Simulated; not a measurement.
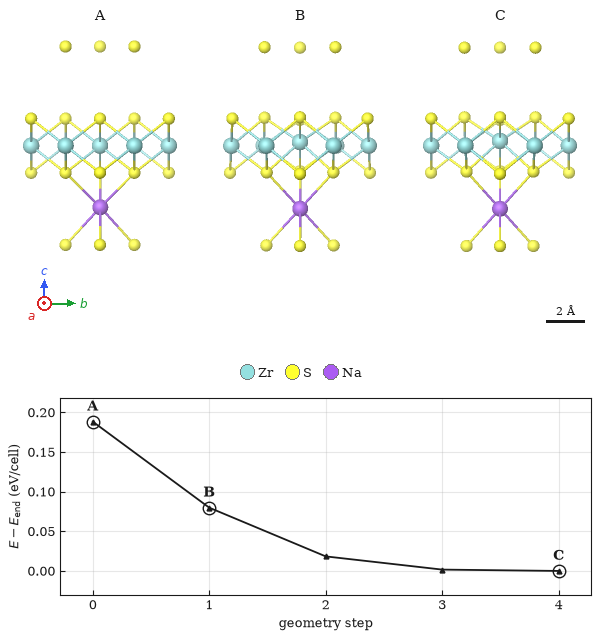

Frames of a relaxation of a defect cell of composition NaZr₈S₁₆ (cell charge +1), marked on the history of the run. A ball-and-stick model of the atoms within 5.8 Å of the atom that moves most (axes of the larger cell on standard axes (2 times the calculation's cell) (origin shifted)), seen along the a axis.

Case: Na interstitial, charge +1, atoms relaxed.

Computed with an electronic-structure code, DFT PBE, scalar-relativistic, plane waves, PAW.

Input file:
```yaml
crystal:
  lattice:
    - [-1.0e-10, -6.3829682949, 6.757906724]
    - [-1.0e-10, -6.3829682949, -6.757906724]
    - [7.3704169266, 6.3829682948, 0.0]
  atoms:
    - { symbol: Zr, position: [0.875, 0.875, 0.25] }
    - { symbol: Zr, position: [0.5, 0.5, 1.0] }
    - { symbol: Zr, position: [0.75, 0.75, 0.5] }
    - { symbol: Zr, position: [0.375, 0.375, 0.25] }
    - { symbol: Zr, position: [0.0, 0.0, 0.0] }
    - { symbol: Zr, position: [0.625, 0.625, 0.75] }
    - { symbol: Zr, position: [0.25, 0.25, 0.5] }
    - { symbol: Zr, position: [0.125, 0.125, 0.75] }
    - { symbol: S, position: [0.3095084477, 0.5238248857, 0.5] }
    - { symbol: S, position: [0.9345084477, 0.1488248857, 0.25] }
    - { symbol: S, position: [0.1845084477, 0.3988248857, 0.75] }
    - { symbol: S, position: [0.8095084477, 0.0238248857, 0.5] }
    - { symbol: S, position: [0.4345084477, 0.6488248857, 0.25] }
    - { symbol: S, position: [0.0595084477, 0.2738248857, 0.0] }
    - { symbol: S, position: [0.6845084477, 0.8988248857, 0.75] }
    - { symbol: S, position: [0.5595084477, 0.7738248857, 0.0] }
    - { symbol: S, position: [0.8154915523, 0.6011751143, 0.25] }
    - { symbol: S, position: [0.4404915523, 0.2261751143, 1.0] }
    - { symbol: S, position: [0.6904915523, 0.4761751143, 0.5] }
    - { symbol: S, position: [0.3154915523, 0.1011751143, 0.25] }
    - { symbol: S, position: [0.9404915523, 0.7261751143, 0.0] }
    - { symbol: S, position: [0.5654915523, 0.3511751143, 0.75] }
    - { symbol: S, position: [0.1904915523, 0.9761751143, 0.5] }
    - { symbol: S, position: [0.0654915523, 0.8511751143, 0.75] }
    - { symbol: Na, position: [0.23579524, 0.7480109809, -0.0026140759] }
total_charge: 1
basis:
  ecutwfc: 420
  xc_grid: 2
kpoints:
  mp_grid: { grid: [2, 2, 2], shift: [0.5, 0.5, 0.5] }
hamiltonian:
  xc: pbe
scf:
  occupations: { method: gaussian, width: 0.02 }
output:
  forces: true
  stress: false
  eigenvalues: true
  write_density: true
  write_potential: true
  elf: true
  volumetric_format: npy
relax:
  adjacent_minimum: "off"
  f_tol: 0.02
  max_steps: 60
```

Run as
```bash
dft run input.yaml --threads 4 --pin off --max-ram 8192MiB --backend cpu --events-out ev --progress --plain --runs-dir out
```

### What happens along the run?

The energy falls by 0.188 eV per cell of the calculation in 4 geometry steps. Largest force component: 0.98 eV/Å at the start, 0.0073 eV/Å at the end. The largest move is that of Zr5, 0.25 Å along [1 0 2]. By element the largest moves are Zr 0.25 Å, Na 0.12 Å, S 0.10 Å. The cell stays as it was. Near-neighbour distances that change, for instance: Zr5–Na25 3.298 → 3.629 Å, S21–Na25 2.753 → 2.882 Å, S16–Na25 2.993 → 2.884 Å, Zr5–S20 2.574 → 2.635 Å. Among the angles between lasting bonds that change: S10–Zr5–S24 180.0° → 171.6°, Zr5–S20–Na25 74.4° → 82.4°, Zr5–S24–Na25 74.9° → 82.4°. The run took 52 s on 4 threads of Intel(R) Xeon(R) Platinum 8259CL CPU @ 2.50GHz (Skylake/Cascade Lake), on a shared host, peak memory 1.8 GiB. From step 0 to 1: Zr5 moves most (0.19 Å), energy −0.109 eV per cell of the calculation. From step 1 to 4: Zr2 moves most (0.08 Å), energy −79.8 meV per cell of the calculation.

| step | E − E(0), meV/atom | largest force component, eV/Å |
| --- | --- | --- |
| 0 | 0.00 | 0.9842 |
| 1 | -4.34 | 0.5251 |
| 2 | -6.80 | 0.1658 |
| 3 | -7.47 | 0.0380 |
| 4 | -7.53 | 0.0073 |

Limits of the set-up: the cell is charged, on a uniform background, and energies carry no finite-size correction.
